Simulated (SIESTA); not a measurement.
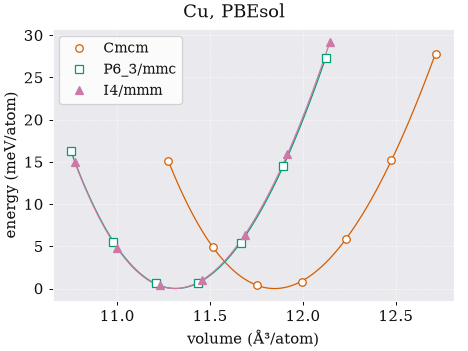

Method: DFT in numerical atomic orbitals with pseudopotentials, no spin polarisation; energies at scaled volumes of the given cell, shape and fractions fixed, counted from the fit's minimum, third-order Birch-Murnaghan fit (SIESTA 5.4.2). Level: PBEsol.

occupations Fermi–Dirac; smearing width 0.05 eV; potentials PseudoDojo 0.4 standard, converted to PSML, two zetas on semicore shells.

Figure. Energy against volume, with one curve for each structure, for Cu. Each energy curve has its own zero, so the curves don't rank the structures.

Settings that differ: Cmcm: k mesh 11×11×11; P6_3/mmc: k mesh 12×12×7; I4/mmm: k mesh 13×13×13.

The fitted equilibrium volumes, smallest first, are I4/mmm 11.310, P6_3/mmc 11.315, Cmcm 11.847 Å³/atom. The fitted bulk moduli, smallest first, are Cmcm 160.2, P6_3/mmc 170.3, I4/mmm 171.8 GPa.

Keep in mind: mulliken charges mean little with such far-reaching orbitals; short basis over semicore shells; the atomic fractions, and in a volume scan the shape, are frozen while scaling, which makes layered, chain and framework solids too stiff.

Cost: 3 timed runs behind this (PBEsol equation of state) took 2.5 to 11 min of wall time each, on one thread of Arm Neoverse V2. The hosts were shared, so the times are rough.
